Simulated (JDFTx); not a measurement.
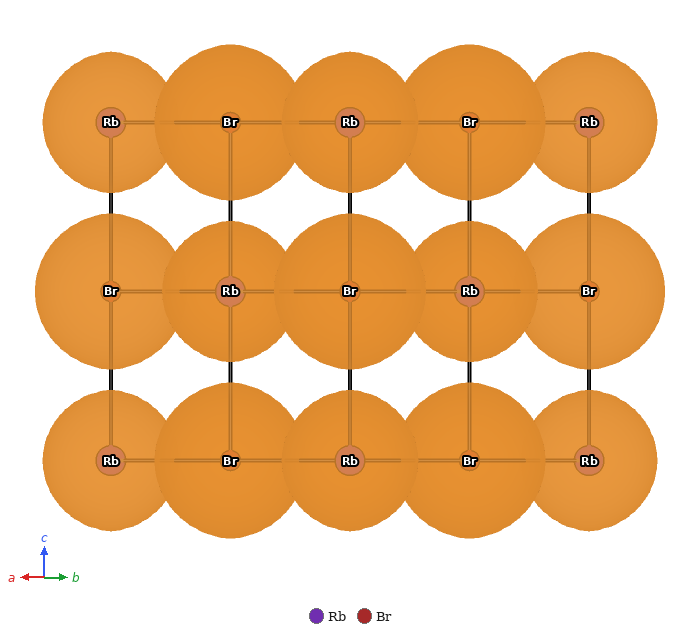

*RbBr. Isosurface of the valence electron density at 0.1 e/Å³ (orange), seen along [110]. Sticks mark near contacts.*

Space group Fm-3m.

Theory: JDFTx 1.7.0 (patched build), Kohn-Sham DFT of a periodic cell, r2SCAN, SG15-PBE-1.2.

Input

```
lattice Face-Centered Cubic 13.0379614036
coords-type Lattice
ion Rb     0.0000000000     0.0000000000     0.0000000000 1
ion Br     0.5000000000     0.5000000000     0.5000000000 1

ion-species pseudo/Rb.upf
ion-species pseudo/Br.upf
elec-cutoff 40 320
elec-ex-corr mgga-x-r2scan mgga-c-r2scan
kpoint-folding 5 5 5
elec-smearing Fermi 0.0018374661
elec-n-bands 14
electronic-SCF nIterations 100 energyDiffThreshold 1e-09
electronic-minimize nIterations 30 energyDiffThreshold 1e-7
forces-output-coords Cartesian

dump-name run.$VAR
dump End Ecomponents EigStats BandEigs Kpoints Forces Stress ElecDensity KEdensity
```

Launched as:

```sh
jdftx -c 1 -i RbBr.in -o RbBr.out
```

Below, planes, directions and counts refer to the conventional cell (a = 6.90 Å, b = 6.90 Å, c = 6.90 Å, α = 90.00°, β = 90.00°, γ = 90.00°).

Q: Which contacts does the surface bridge?

A: At this value the density breaks into separate islands; it holds about 90 % of the electrons treated as valence. It bridges none of the near contacts. It is pinched off along the sampled Rb–Br (3.45 Å) contacts. On the grid the lowest density along these lines, outside the cores, is 0.07 e/Å³ (Rb–Br, 3.45 Å).

Run time: a run of the r2SCAN equation of state behind this (2 atoms in its input) took 3.7 min of wall time on one thread of Intel Xeon 6975P-C (Granite Rapids). The host was shared with other jobs.
